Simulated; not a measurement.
# Geometry relaxation, with input and output: Al₁₁CrGa₁₂As₂₄ (part 4 of 4)

Continued. System: Al₁₁CrGa₁₂As₂₄ (defect cell, 48 atoms in the cell). Method: DFT PBE, scalar-relativistic, plane waves, PAW, spin-polarised; cutoff 420 eV, 2×2×2 k-mesh, Gaussian smearing of 0.01 eV, collinear spins. The structure derives from a Materials Project entry. It belongs to a series of runs on one base structure; here: Cr on a Al site (a), charge +0, atoms relaxed at the host's cell, started again with a moment of 1 μB.

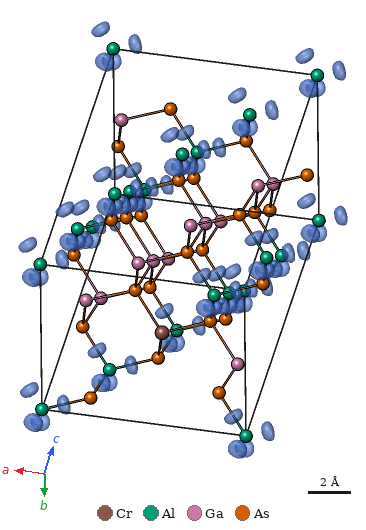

*Isosurface of the ELF at 0.85 (blue), seen at an oblique angle. Only the valence region is drawn (cores and ρ < 0.01 e/Å³ removed). Sticks mark near contacts. The outline is the calculation cell.*

Along the contacts the grid gives the following. Al–As (2.48 Å): the ELF peaks at about 0.90 between the atoms (a covalent bond).

## Results in brief

- outcome: converged
- electrons treated: 563
- free energy: −171251.7162 eV
- Fermi energy: 7.362 eV
- gap on the k-point mesh: 0.06 eV
- net moment of the cell: 3.00 μB
- integrated absolute moment: 3.97 μB
- final volume: 1133.12 Å³
- largest force (length of the vector) at the end: 0.009 eV/Å
- hardware: 4 threads of Intel Xeon (Granite Rapids), 192 GiB of memory available, shared host
- wall time: 3.9 min (CPU time 14 min)
- peak memory: 7.1 GiB
